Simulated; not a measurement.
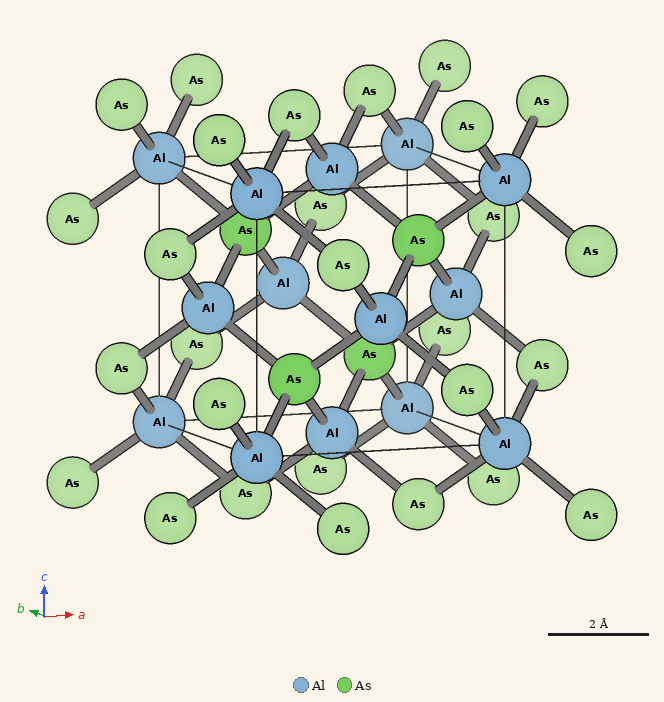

*The input geometry (ball-and-stick view of the cell 4 times as large as that of the calculation, set on its symmetry axes, seen slightly off an axis; neighbours outside the cell are drawn fainter). An atom can appear more than once, as a periodic image.*

Near neighbours in the periodic cell (some may lie outside the picture): Al has 4 As at 2.32 Å; As has 4 Al at 2.32 Å.

## Single-point calculation of AlAs

- system: AlAs (F-43m, 2 atoms in the cell)
- method: DFT, lda+u, plane waves, PAW

The structure derives from an entry of the Crystallography Open Database.

The input
```yaml
crystal:
  lattice:
    - [0.0, 2.6826264157, 2.6826264157]
    - [2.6826264157, 0.0, 2.6826264157]
    - [2.6826264157, 2.6826264157, 0.0]
  atoms:
    - { symbol: Al, position: [0.0, 0.0, 0.0] }
    - { symbol: As, position: [0.75, 0.75, 0.75] }
basis:
  ecutwfc: 420
kpoints:
  mp_grid: { grid: [10, 10, 10] }
hamiltonian:
  xc: lda+u
scf:
  occupations: { method: fixed }
  max_iter: 60
output:
  forces: true
  eigenvalues: true
  stress: true
```

Machine: 1 thread of Arm Neoverse N1, 54 GiB of memory available, shared host.

Launch command:
```bash
dft run input.yaml --threads 1 --pin off --max-ram 1228MiB --backend cpu --events-out ev --progress --plain --runs-dir out
```

Log
```
Error: YAML parse error: error: line 14 column 7: hamiltonian.xc: unknown variant `lda+u`, expected one of `lda`, `lda-pw`, `pw92`, `pbe`, `pbesol`, `rpbe`, `revpbe`, `blyp`, `pbe0`, `revpbe0`, `b3lyp`, `b3lyp5`, `hse06`, `wpbeh`, `hiss`, `lc_wpbe`, `cam_b3lyp`, `hf`, `r2scan`, `r2scanh`, `r2scan0`, `r2scan50`
  --> <input>:14:7
   |
12 |   mp_grid: { grid: [10, 10, 10] }
13 | hamiltonian:
14 |   xc: lda+u
   |       ^ hamiltonian.xc: unknown variant `lda+u`, expected one of `lda`, `lda-pw`, `pw92`, `pbe`, `pbesol`, `rpbe`, `revpbe`, `blyp`, `pbe0`, `revpbe0`, `b3lyp`, `b3lyp5`, `hse06`, `wpbeh`, `hiss`, `lc_wpbe`, `cam_b3lyp`, `hf`, `r2scan`, `r2scanh`, `r2scan0`, `r2scan50`
15 | scf:
16 |   occupations: { method: fixed }
   |
```

Outcome

```json
{"quantity": "outcome", "value": "refused by the program"}
{"quantity": "space group (tolerance 0.01 Å)", "value": "F-43m (216)"}
```

A setting was made wrong on purpose: an unknown functional (`hamiltonian.xc`). The program refused the input: “YAML parse error: error: line 14 column 7: hamiltonian.xc: unknown variant `lda+u`, expected one of `lda`, `lda-pw`, `pw92`, `pbe`, `pbesol`, `rpbe`, `revpbe`, `blyp`, `pbe0`, `revpbe0`, `b3lyp`, `b3lyp5`, `hse06`, `wpbeh`, `hiss`, `lc_wpbe`, `cam_b3lyp`, `hf`, `r2scan`, `r2scanh`, `r2scan0`, `r2scan50` --> …”
